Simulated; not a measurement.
Consider B18H2N18O (slab).

Input file:

```
crystal:
  lattice:
    - [7.5193143265, 0.0, 0.0]
    - [-3.7596571633, 6.5119172258, 0.0]
    - [0.0, 0.0, 22.8745245264]
  atoms:
    - { symbol: B, position: [0.2222222222, 0.1111111111, 0.3497340454] }
    - { symbol: B, position: [0.2222222222, 0.4444444444, 0.3497340454] }
    - { symbol: B, position: [0.2222222222, 0.7777777778, 0.3497340454] }
    - { symbol: B, position: [0.5555555556, 0.1111111111, 0.3497340454] }
    - { symbol: B, position: [0.5555555556, 0.4444444444, 0.3497340454] }
    - { symbol: B, position: [0.5555555556, 0.7777777778, 0.3497340454] }
    - { symbol: B, position: [0.8888888889, 0.1111111111, 0.3497340454] }
    - { symbol: B, position: [0.8888888889, 0.4444444444, 0.3497340454] }
    - { symbol: B, position: [0.8888888889, 0.7777777778, 0.3497340454] }
    - { symbol: "N", position: [0.1111111111, 0.2222222222, 0.3497340454] }
    - { symbol: "N", position: [0.1111111111, 0.5555555556, 0.3497340454] }
    - { symbol: "N", position: [0.1111111111, 0.8888888889, 0.3497340454] }
    - { symbol: "N", position: [0.4444444444, 0.2222222222, 0.3497340454] }
    - { symbol: "N", position: [0.4444444444, 0.5555555556, 0.3497340454] }
    - { symbol: "N", position: [0.4444444444, 0.8888888889, 0.3497340454] }
    - { symbol: "N", position: [0.7777777778, 0.2222222222, 0.3497340454] }
    - { symbol: "N", position: [0.7777777778, 0.5555555556, 0.3497340454] }
    - { symbol: "N", position: [0.7777777778, 0.8888888889, 0.3497340454] }
    - { symbol: B, position: [0.1118288122, 0.2247618413, 0.4963958099] }
    - { symbol: B, position: [0.1120856036, 0.557542418, 0.4962065801] }
    - { symbol: B, position: [0.1118522626, 0.8904624108, 0.4965660854] }
    - { symbol: B, position: [0.4462435196, 0.2248348039, 0.4963774287] }
    - { symbol: B, position: [0.4454989356, 0.5576514451, 0.4961642609] }
    - { symbol: B, position: [0.4455976911, 0.8910008809, 0.4963259021] }
    - { symbol: B, position: [0.7788949733, 0.2244562006, 0.4961677357] }
    - { symbol: B, position: [0.7787666902, 0.5575700963, 0.4961065272] }
    - { symbol: B, position: [0.7787329033, 0.8910113806, 0.4962799787] }
    - { symbol: "N", position: [0.2232940141, 0.1132810035, 0.4976942777] }
    - { symbol: "N", position: [0.2232581159, 0.4465887919, 0.4959551682] }
    - { symbol: "N", position: [0.2232665642, 0.7799107256, 0.496455501] }
    - { symbol: "N", position: [0.5566320036, 0.1132553428, 0.4962325019] }
    - { symbol: "N", position: [0.5566684965, 0.4466249463, 0.495786091] }
    - { symbol: "N", position: [0.5565974653, 0.7798940117, 0.4962751394] }
    - { symbol: "N", position: [0.8899113888, 0.113249284, 0.4961466874] }
    - { symbol: "N", position: [0.889949521, 0.4465873025, 0.4961681738] }
    - { symbol: "N", position: [0.889943383, 0.7799110902, 0.4963321504] }
    - { symbol: O, position: [0.2802856825, 0.2200833776, 0.6345630501] }
    - { symbol: H, position: [0.245735694, 0.1486469305, 0.5971951561] }
    - { symbol: H, position: [0.2646953979, 0.116426039, 0.6625919526] }
basis:
  ecutwfc: 420
kpoints:
  mp_grid: { grid: [3, 3, 1] }
hamiltonian:
  xc: pbe
  dispersion: d3bj
scf:
  occupations: { method: gaussian, width: 0.05 }
output:
  forces: true
  eigenvalues: true
  write_density: true
  volumetric_format: npy
efield:
  axis: 3
  dipole_correction: true
  ramp_width: 0.04
```

Run with:

```sh
dft run input.yaml --threads 4 --pin off --max-ram 10240MiB --backend cpu --events-out ev --progress --plain --runs-dir out
```

Computed with an electronic-structure code, DFT PBE+D3(BJ), scalar-relativistic, plane waves, PAW.

Predict the valence pseudo-density between the atoms.

O–H (0.97 Å): ρ at the midpoint is about 3.7 e/Å³.
B–N (1.44 Å): ρ is about 1.8 e/Å³ halfway.

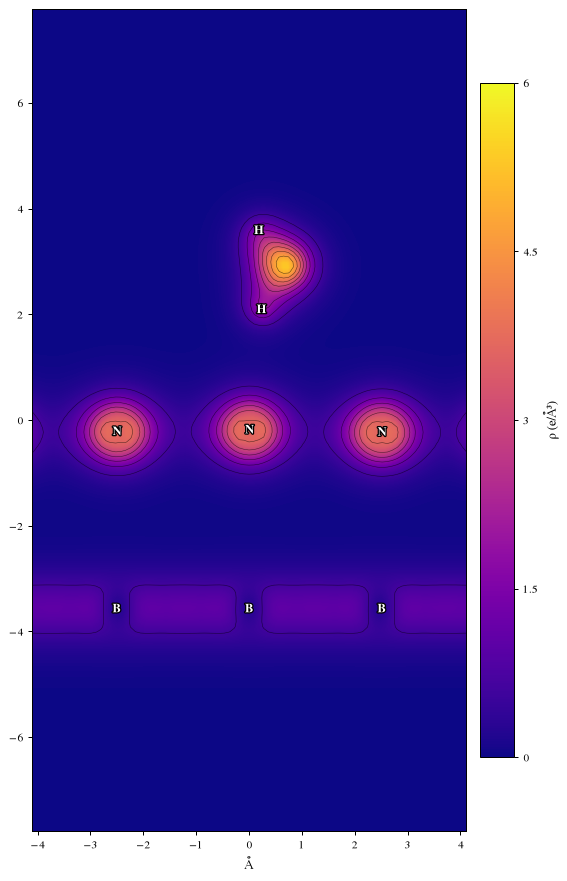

Computed valence pseudo-density on the (11̄0) plane of the calculation cell, a cut from vacuum to vacuum. Atoms just off the plane (N, 0.7 Å away, B, 0.7 Å away and O, 0.3 Å away) can leave unmarked features too.

Core electrons are frozen (PAW), and the valence fields are smoothed inside the atomic spheres.

Run time: the PBE+D3(BJ) single point behind this (39 atoms in its input) took 24 s of wall time on 4 threads of Intel Xeon Platinum 8488C (Sapphire Rapids), with a peak memory of 2.7 GiB. The host was shared with other jobs. The program was a development build.
